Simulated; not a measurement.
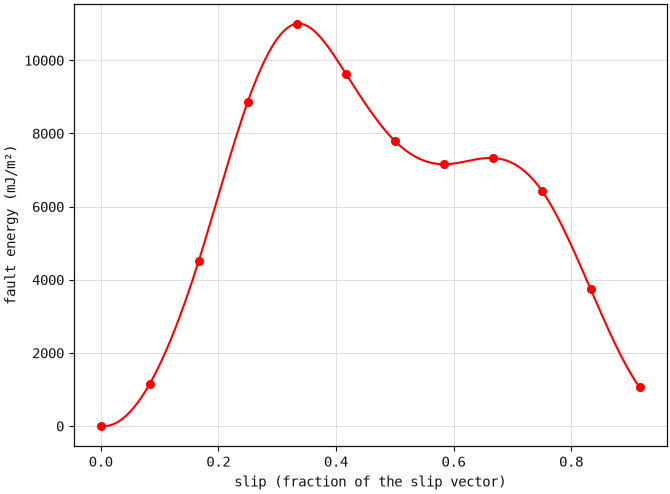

The figure shows the fault energy against slip for BN, space group P6_3mc (No. 186).

Starting cell:
```
CELL_PARAMETERS angstrom
-2.55458 0.00000 0.00000
-1.27729 -2.21233 0.00000
0.00000 0.00000 12.67354
ATOMIC_POSITIONS crystal
B 0.66667 0.66667 0.06242
B 0.66667 0.66667 0.39575
B 0.66667 0.66667 0.72909
B 0.33333 0.33333 0.89575
B 0.33333 0.33333 0.22909
B 0.33333 0.33333 0.56242
N 0.66667 0.66667 0.93755
N 0.66667 0.66667 0.27088
N 0.66667 0.66667 0.60421
N 0.33333 0.33333 0.77088
N 0.33333 0.33333 0.10421
N 0.33333 0.33333 0.43755
```

Computed with an electronic-structure code: rigid slide of a crystal across a plane by tilting cell vector c, one fault a cell, unrelaxed, by plane-wave density functional theory with PAW datasets, free energies less that of the undisturbed cell; scalar-relativistic. Level: PBE, no spin polarisation.

- wave cutoff: 420 eV
- k mesh: 10×10×2
- occupations: Gaussian
- smearing width: 0.05 eV
- k shift: (0, 0, 0) (mesh steps)
- start: relaxed
- height of the cut: 0 (fraction of cell vector c)
- slip vector: (1, 1) (multiples of cell vectors a and b)

From this curve and the settings, what does the calculation give for the shear traction and gap on the k mesh at the same points?

The shear traction goes from 0 GPa at slip 0.0000 to −55 GPa at 0.9167, not monotonically, with a high of 114 GPa at 0.1667 and a low of −83 GPa at 0.8333. The gap on the k mesh stays open and runs from 5.419 eV at slip 0.0000 to 5.311 eV at 0.9167, with its least value, 2.127 eV, at 0.3333.

| slip (fraction of the slip vector) | shear traction (GPa) | gap on the k mesh (eV) |
| --- | --- | --- |
| 0.0000 | 0 | 5.419 |
| 0.0833 | 63 | 5.172 |
| 0.1667 | 114 | 4.524 |
| 0.2500 | 107 | 2.650 |
| 0.3333 | 0 | 2.127 |
| 0.4167 | −56 | 2.352 |
| 0.5000 | −36 | 2.662 |
| 0.5833 | 0 | 2.704 |
| 0.6667 | 0 | 2.785 |
| 0.7500 | −53 | 2.495 |
| 0.8333 | −83 | 3.731 |
| 0.9167 | −55 | 5.311 |

Cost: 12 of the runs behind this (PBE single point; inputs of 12 atoms) needed 3 to 13 s of wall time each (median 7.4 s), on 2 threads of Intel Xeon Platinum 8259CL (Skylake/Cascade Lake). Launch command: `dft run input.yaml --threads 2 --pin off --max-ram 5120MiB --backend cpu --events-out ev --progress --plain --runs-dir out`. The hosts were shared with other jobs. The program was a development build.
